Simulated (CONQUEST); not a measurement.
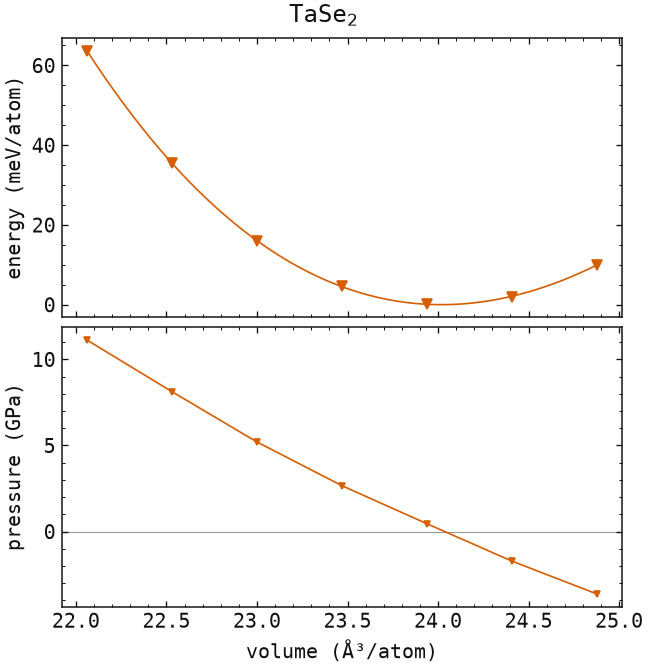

The picture above shows the energy and pressure against volume for TaSe₂, space group P-3m1 (No. 164).

Structure:
```cif
data_structure
_symmetry_space_group_name_H-M 'P 1'
_symmetry_Int_Tables_number 1
_cell_length_a 3.5098
_cell_length_b 6.0792
_cell_length_c 6.5996
_cell_angle_alpha 90.000
_cell_angle_beta 90.000
_cell_angle_gamma 90.000
_cell_volume 140.82
loop_
_atom_site_label
_atom_site_type_symbol
_atom_site_fract_x
_atom_site_fract_y
_atom_site_fract_z
_atom_site_occupancy
Ta1 Ta 0.00000 0.00000 0.00000 1
Ta2 Ta 0.50000 0.50000 0.00000 1
Se1 Se 0.00000 0.66667 0.75339 1
Se2 Se 0.50000 0.16667 0.75339 1
Se3 Se 0.00000 0.33333 0.24661 1
Se4 Se 0.50000 0.83333 0.24661 1
```

Method: DFT in numerical atomic orbitals with pseudopotentials, no spin polarisation; energies at scaled volumes of the given cell, shape and fractions fixed, counted from the fit's minimum, third-order Birch-Murnaghan fit (CONQUEST 1.3). Level: PBE.

| setting | value |
| --- | --- |
| k mesh | 8×5×4 |
| occupations | Fermi–Dirac |
| smearing width | 0.05 eV |
| potentials | PseudoDojo NC PBE |
| program settings | basis DZ, grid points 36,60,64 |

How stiff is the solid, and where is its volume at rest?

Answer. A third-order Birch–Murnaghan fit gives V0 = 24.02 Å³/atom, B0 = 110 GPa and B′ = 4.2.

What does the pressure do across the range?

Answer. It falls from 11.12 GPa at volume 22.06 Å³/atom to −3.63 GPa at 24.88 Å³/atom, and changes sign near 24.04 Å³/atom.

Caveats: small atomic basis; shape and atomic fractions are frozen while scaling, which makes layered, chain and framework solids too stiff.

The PBE equation of state behind this took 13 min on one thread of AMD EPYC 7R43 (Zen 3). The host was shared with other jobs, which can slow a run.
